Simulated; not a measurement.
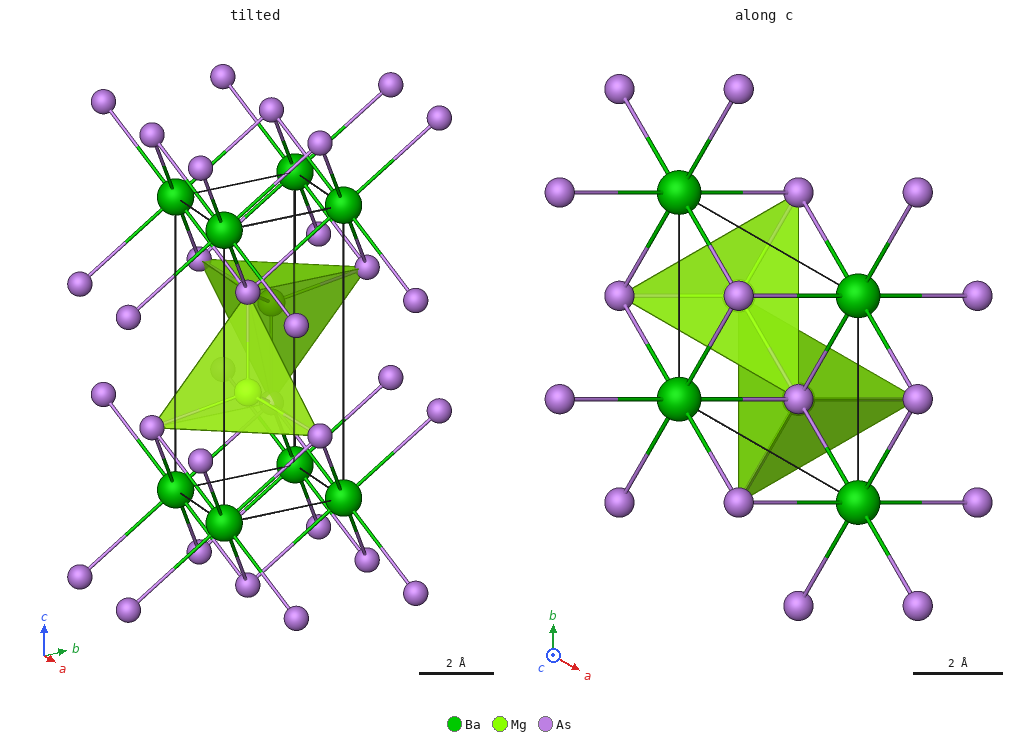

This polyhedral model is shown slightly off an axis and along the c axis. The lines enclose the conventional unit cell; boundary atoms appear with their images. A few atoms beyond the faces are included.

BaMg$_{2}$As$_{2}$, CaAl₂Si₂ type, space group P-3m1 (No. 164), a = 4.681 Å, b = 4.681 Å, c = 8.094 Å, α = 90.00°, β = 90.00°, γ = 120.00°. Source of the structure: a structure listed in the Materials Project. The cell was then strained or its atoms displaced on purpose. It went into a calculation with the program.

This one geometry was computed with an electronic-structure code (DFT, plane waves, PAW) at three levels of theory: HSE06, PBE and r2SCAN. It was relaxed with r2SCAN and then strained.

> How does the band gap change with the level of theory?

PBE: a gap of 0.91 eV, direct; r2SCAN: a gap of 1.47 eV, direct; HSE06: a gap of 1.55 eV, direct.

> Collect the results in a table.

| level | cutoff (eV) | k-mesh of the run's cell | gap (eV) | pressure (GPa) |
| --- | --- | --- | --- | --- |
| HSE06 | 420 | 6×6×2 | 1.55 | -4.8 |
| PBE | 420 | 6×6×4 | 0.91 | -4.0 |
| r2SCAN | 500 | 6×6×4 | 1.47 | -4.8 |

Gaps are taken on the k-mesh, the band path or extra points of each run.

Wall times with 5 atoms in the input: PBE single point, 2.6 s; r2SCAN single point, 5.2 s; HSE06 single point, 81 s. They ran on 4 threads of Arm Neoverse V2. Launch command: `dft run input.yaml --threads 4 --pin off --max-ram 4608MiB --backend cpu --events-out ev --progress --plain --runs-dir out`. This isn't a like-for-like benchmark. The hosts were shared with other jobs. The program was a development build.
